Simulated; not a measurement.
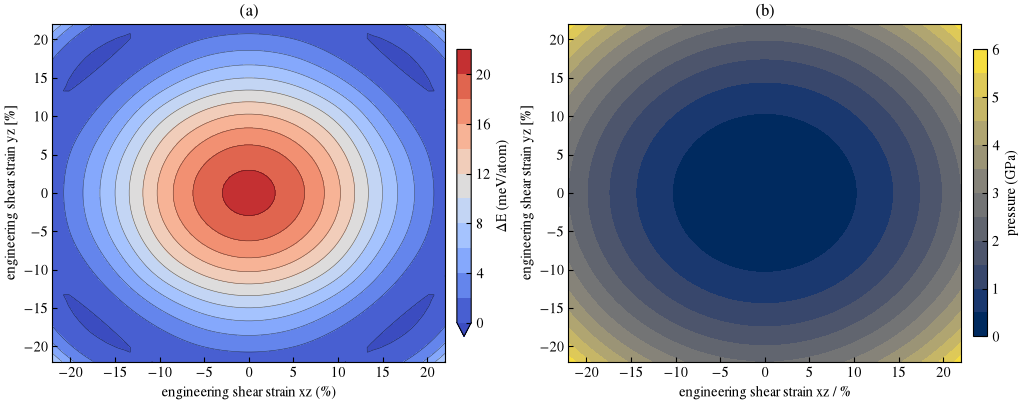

AgCl (Pm-3m, No. 221; 2 atoms in the cell). The energy is mapped over two homogeneous strains (x, y and z along the cube axes). The first coordinate is: engineering shear strain xz; the second: engineering shear strain yz. Nothing is relaxed (symmetry fixes all fractional coordinates). The scan uses a 9 × 9 grid; 15 points were computed and 66 follow by symmetry. Points are written as (first, second). Energies are in meV/atom, from the lowest grid point. 69 points of the grid have a gap on the k-mesh. These are results of an electronic-structure code, DFT PBEsol, scalar-relativistic, plane waves, PAW, not measurements. Settings: cutoff 420 eV, k-mesh 10×10×10, gaussian smearing 0.05 eV, no spin polarisation.

Panel (a) is the energy and panel (b) the computed pressure on the same grid.

The picture shows filled contours. Between grid points the surface is interpolated.

How does the pressure vary over the map, and what is it at the lowest grid point?

Answer. It runs from 0.00 GPa at (0.0 %, 0.0 %) to 5.74 GPa at (−22.0 %, −22.0 %). At the lowest grid point, (−22.0 %, −11.0 %), it is 3.24 GPa. That point lies on the edge of the scan.

The run behind this (2 atoms in its input) took 2.6 min (wall time) on one thread of Arm Neoverse V1. Launch command: `dft run input.yaml --threads 1 --pin off --max-ram 2048MiB --backend cpu --events-out ev --progress --plain --runs-dir out`. The host was shared, and the program was a development build.
